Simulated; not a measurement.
The coordinates of a crystal:

```
Zn S
1.0
     3.78162    0.00000    0.00000
    -1.89081    3.27498    0.00000
     0.00000    0.00000    6.20965
Zn S
2 2
Direct
  0.33333 0.66667 0.00546
  0.66667 0.33333 0.50546
  0.33333 0.66667 0.37954
  0.66667 0.33333 0.87954
```

Q: What does this file describe?

A: The material is ZnS. Symmetry: P6_3mc (No. 186), primitive hexagonal lattice. The arrangement is known as wurtzite. It has 4 atoms to the cell (2 Zn, 2 S). Each Zn is bonded to four S in a tetrahedral arrangement at 2.32 Å. S is coordinated by four Zn in a tetrahedral arrangement at 2.32 Å. The bonds build a three-dimensional framework.

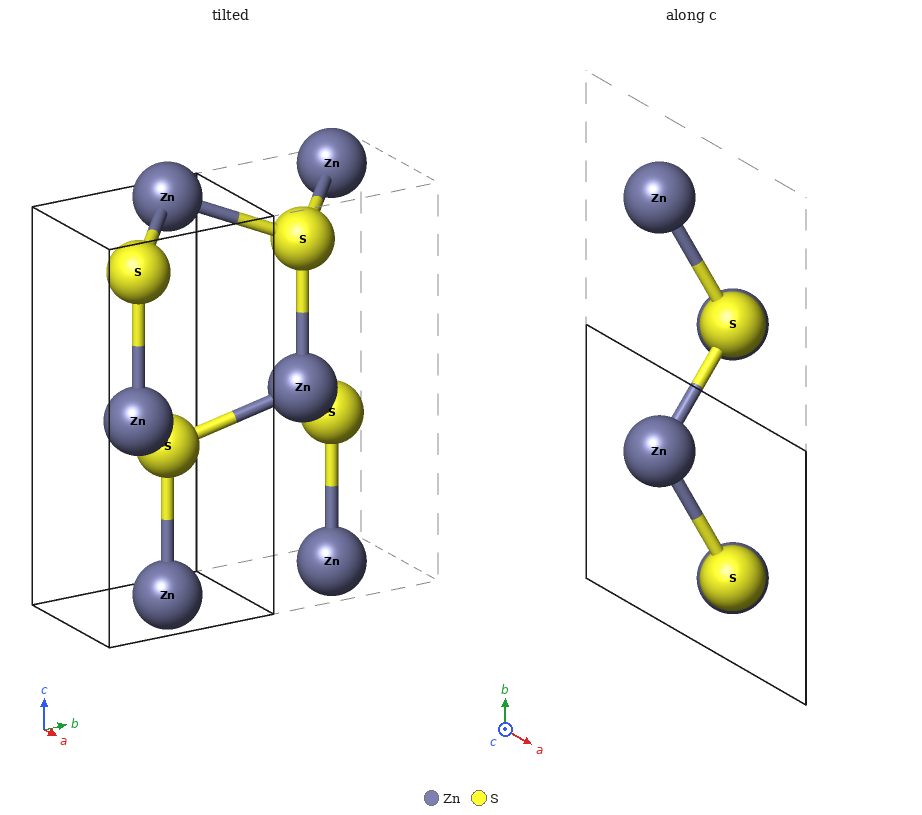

View slightly off an axis and along the c axis, drawn as a ball-and-stick model. The solid box is one conventional unit cell, and 1×2×1 cells are shown. Colours: zinc blue, sulfur yellow.

Starting structure: a structure as deposited in the Crystallography Open Database. Earlier steps of the study may have refined or changed the cell and positions. It was set up as input for a calculation with the program.

Time and hardware: the PBEsol elastic-constant run behind this (4 atoms in its input) was stopped at its time limit after 2.8 min of wall time on 4 threads (processor not recorded). The program was a development build.
